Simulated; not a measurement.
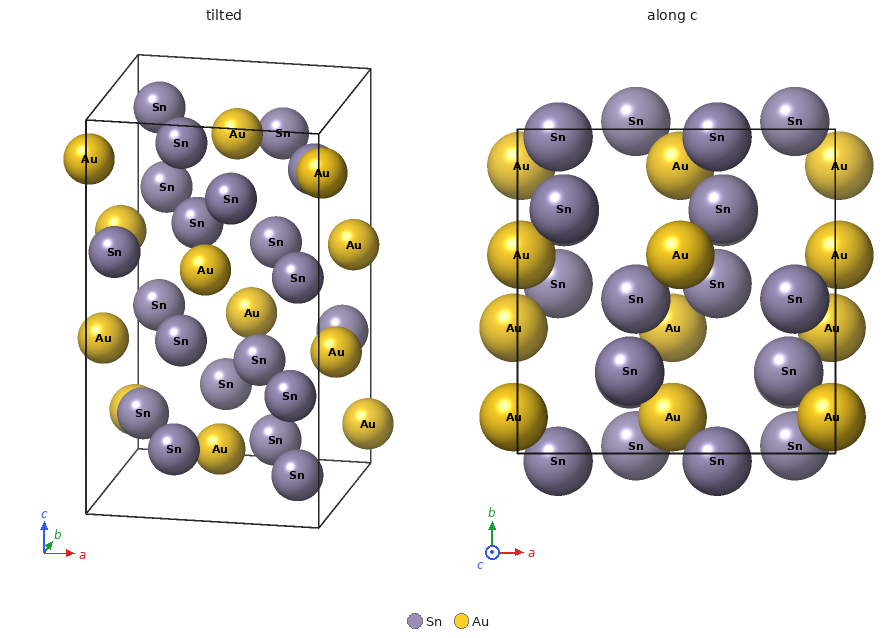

View slightly off an axis and along the c axis, drawn as a spheres-only model. The conventional unit cell is outlined; an atom on or near a face, edge or corner is repeated at each equivalent position.

Sn₂Au, space group Pbca (No. 61), a = 7.037 Å, b = 7.179 Å, c = 12.097 Å, α = 90.00°, β = 90.00°, γ = 90.00°. Origin of the cell: a structure as deposited in the Crystallography Open Database. Earlier steps of the study may have refined or changed the cell and positions. The program was used for an electronic-structure calculation on it.

This one geometry was computed with an electronic-structure code (DFT, plane waves, PAW) at three levels of theory: PBE, LDA and r2SCAN.

**Which level gives the highest pressure at this volume, and what does that say about its equilibrium volume?**

Highest: PBE (0.0 GPa), which points to the largest equilibrium volume. Lowest, with the smallest volume: LDA (-5.7 GPa). Levels within 0.5 GPa of each other can't be told apart.

**How does the band gap change with the level of theory?**

All levels give a metal.

**Collect the results in a table.**

| level | cutoff (eV) | k-mesh of the run's cell | gap (eV) | pressure (GPa) |
| --- | --- | --- | --- | --- |
| PBE | 420 | 6×6×4 | metal | 0.0 |
| LDA | 420 | 6×6×4 | metal | -5.7 |
| r2SCAN | 500 | 6×6×4 | metal | -2.4 |

Gaps are taken on the k-mesh or band path of each run.

Wall times with 24 atoms in the input: LDA single point, 10 min; PBE single point, 10 min; r2SCAN single point, 15 min. They ran on 4 threads of Intel Xeon at 2.7 GHz. Launch command: `dft run input.yaml --threads 4 --pin off --max-ram 10240MiB --backend cpu --events-out ev --progress --plain --runs-dir out`. This isn't a like-for-like benchmark. The hosts were shared, so the times are rough. The program was a development build.
